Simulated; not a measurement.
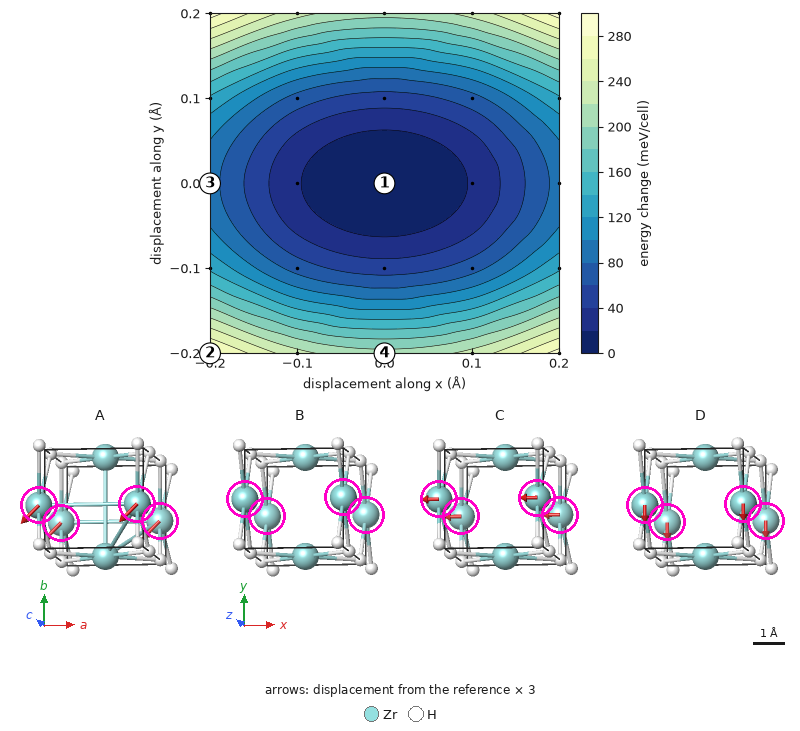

A scan of solid ZrH (P4_2/mmc): a Zr atom (one in each cell of 4 atoms) is moved over the plane of the Cartesian directions x and y, all else fixed. The map is interpolated between the computed points (dots). The frames are shuffled; each belongs to one numbered point. The picture is a ball-and-stick view of the cell of the calculation, seen nearly along the normal of the scanned plane. The ringed atoms are those of the scanned coordinates. Red arrows: displacements from the reference.

The calculation used an electronic-structure code, DFT r2SCAN, scalar-relativistic, plane waves, PAW. Set-up: plane-wave cutoff 500 eV; k-point mesh 14 × 14 × 10; occupations gaussian; smearing width 0.15 eV; no spin polarisation. Energies (free energies at the smearing named) are counted from the cell as listed in its source, which wasn't relaxed.

**Which frame belongs to which numbered point?**

Point 1 is frame B, at (0.00, 0.00) and 0.0 meV/cell; 2 is frame A, at (−0.20, −0.20) and 288.4 meV/cell; 3 is frame C, at (−0.20, 0.00) and 87.4 meV/cell; 4 is frame D, at (0.00, −0.20) and 207.8 meV/cell. In pairs of (displacement along x (Å); displacement along y (Å)): the lowest computed point lies at (0.00, 0.00) (0.0 meV/cell), the highest at (−0.20, −0.20), (0.20, 0.20), (−0.20, 0.20), (0.20, −0.20) (288.4 meV/cell).  Over the ranges scanned the energy rises more along the second axis, the displacement along y.

Run times: 9 of the runs behind this (r2SCAN single point; inputs of 4 atoms) took 24 s to 1.9 min of wall time each (median 57 s), on one thread of Arm Neoverse V2. Launch command: `dft run input.yaml --threads 1 --pin off --max-ram 2560MiB --backend cpu --events-out ev --progress --plain --runs-dir out`. The hosts were shared with other jobs. The program was a development build.
